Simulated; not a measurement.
## Electronic structure of SiO2 in real space

Input file:

```
crystal:
  lattice:
    - [6.91141994, 0.0, 0.0]
    - [0.0, 6.91141994, 0.0]
    - [0.0, 0.0, 6.41851438]
  atoms:
    - { symbol: Si, position: [0.26963233, 0.0, 0.11936938] }
    - { symbol: Si, position: [0.0, 0.73036767, 0.88063062] }
    - { symbol: Si, position: [0.0, 0.26963233, 0.88063062] }
    - { symbol: Si, position: [0.73036767, 0.0, 0.11936938] }
    - { symbol: Si, position: [0.0, 0.0, 0.5] }
    - { symbol: O, position: [0.19170935, 0.0, 0.35642564] }
    - { symbol: O, position: [0.0, 0.80829065, 0.64357436] }
    - { symbol: O, position: [0.0, 0.19170935, 0.64357436] }
    - { symbol: O, position: [0.80829065, 0.0, 0.35642564] }
    - { symbol: O, position: [0.19112067, 0.19112067, 0.0] }
    - { symbol: O, position: [0.19112067, 0.80887933, 0.0] }
    - { symbol: O, position: [0.80887933, 0.19112067, 0.0] }
    - { symbol: O, position: [0.80887933, 0.80887933, 0.0] }
    - { symbol: O, position: [0.5, 0.0, 0.12049956] }
    - { symbol: O, position: [0.0, 0.5, 0.87950044] }
basis:
  ecutwfc: 500
kpoints:
  mp_grid: { grid: [4, 4, 4] }
hamiltonian:
  xc: r2scan
scf:
  occupations: { method: gaussian, width: 0.02 }
output:
  forces: true
  stress: true
  eigenvalues: true
  write_density: true
  write_potential: true
  elf: true
  volumetric_format: npy
relax:
  adjacent_minimum: "off"
  f_tol: 0.01
  max_steps: 40
```

Launched as:

```sh
dft run input.yaml --threads 4 --pin off --max-ram 10240MiB --backend cpu --events-out ev --progress --plain --runs-dir out
```

Below, planes, directions and counts refer to the conventional cell (a = 6.91 Å, b = 6.91 Å, c = 6.42 Å, α = 90.00°, β = 90.00°, γ = 90.00°).

Space group P-4m2; a cell that goes back to a database of computed crystals (as listed there, or changed since), not necessarily the ambient phase.

All numbers below come from DFT r2SCAN, scalar-relativistic, plane waves, PAW.

The density is the valence pseudo-density of a PAW calculation; it isn't the true density close to the nuclei.

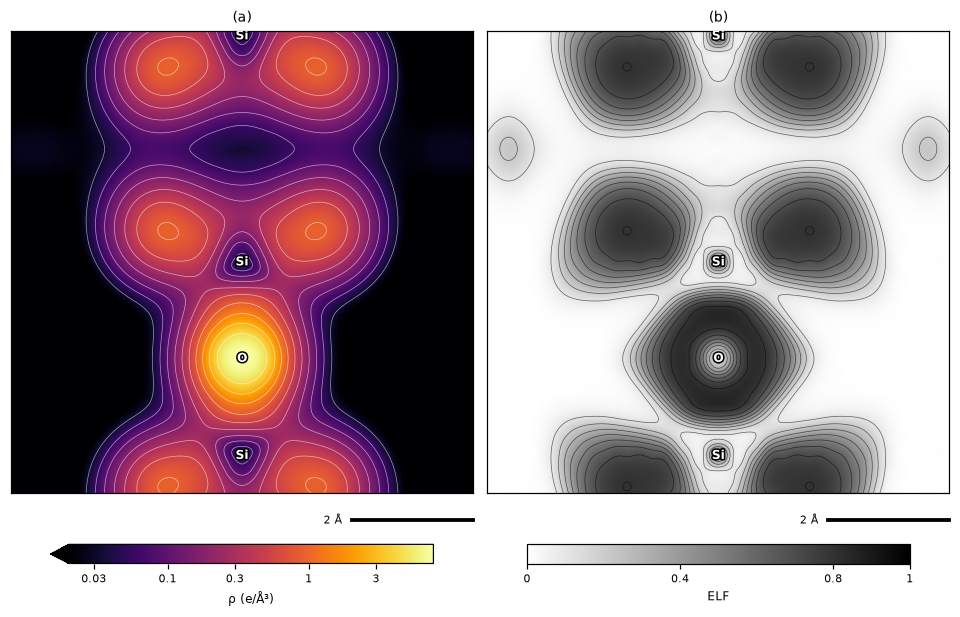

Figure 1. (a) valence electron density; (b) ELF on the (001) plane of the conventional cell.

Q: Read the bonding off the picture.

A: Atoms in the plane: Si and O. Atoms just off the plane (O, 0.8 Å away) can leave unmarked features too. Si–O (1.59 Å): the density is about 1.3 e/Å³ at the midpoint; the ELF peaks at about 0.85 between the atoms; a polar covalent bond. The density dies away to nearly zero in the voids. The ELF also peaks beside O, away from the bonds: lone-pair regions.

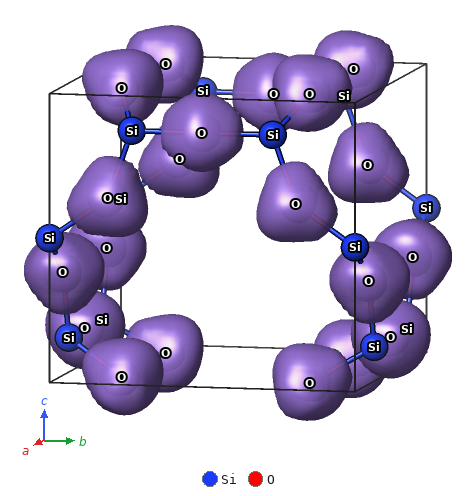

Figure 2. Isosurface of the ELF at 0.75 (purple), seen slightly off an axis. Only the valence region is drawn (cores and ρ < 0.01 e/Å³ removed). Sticks mark near contacts.

Q: Describe the localisation domains.

A: At this value the surface marks out ten regions on O in which the atom's valence shell and bonds are merged, counted in one cell of 15 atoms. Regions shared between cells count once.

Q: Does the calculation give a band gap?

A: It is gapped, with a Kohn–Sham gap of 6.4 eV on the k-point mesh, an upper bound to the gap of this method.

Run time: the r2SCAN relaxation behind this (15 atoms in its input) took 37 s on 4 threads of virtual AMD Turin (Zen 5), with a peak memory of 1.5 GiB. The host was shared, and the program was a development build.
